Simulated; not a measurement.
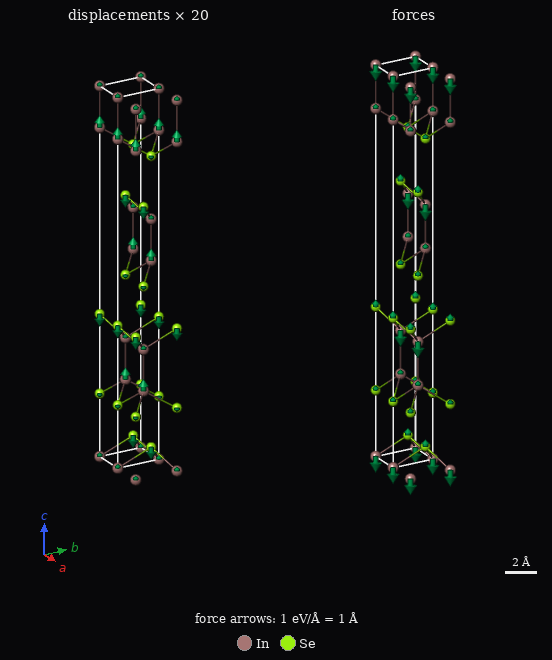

Left: a symmetric starting cell of InSe, with green arrows for the displacements applied to it (without the part that the change of the cell carries along). Right: the displaced structure with the computed forces. Besides, the cell is strained by +5.6 % along c and −3.4 % across it (volume −1.5 %). Style: ball-and-stick. Shown: the conventional cell (3 times the calculation's cell), repeated 2 × 1 × 1 with one cell outlined, slightly off an axis. Lengths and directions refer to the drawn axes.

Computed with DFT PBEsol, scalar-relativistic, plane waves, PAW. Settings: plane-wave cutoff 420 eV; k-point mesh 12 × 12 × 12; occupations gaussian; smearing width 0.05 eV; no spin polarisation.

> Describe the distortion and the response.

Atoms are displaced by up to 0.04 Å (root mean square over those that move 0.03 Å) relative to the cell. No relaxation follows. The starting cell wasn't computed here and needn't be at equilibrium, so pressure and forces aren't due to the change alone. The pressure is 1.7 GPa (not all of it need come from the change, since the unchanged cell can be under pressure at this level too). The principal stresses (compression positive) are −2.3 GPa along c and 3.7 GPa across it. The largest force is 1.1 eV/Å, on an In atom. The forces point partly back along the displacements (cosine −0.34). Among the bonded contacts that change: In–In 2.799 → 2.929 Å, In–Se 2.639 → 2.577 to 2.635 Å. The space group stays R3m (No. 160).

Timing: the PBEsol single point behind this (4 atoms in its input) took 94 s (wall time) on one thread (processor not recorded). The program was a development build.
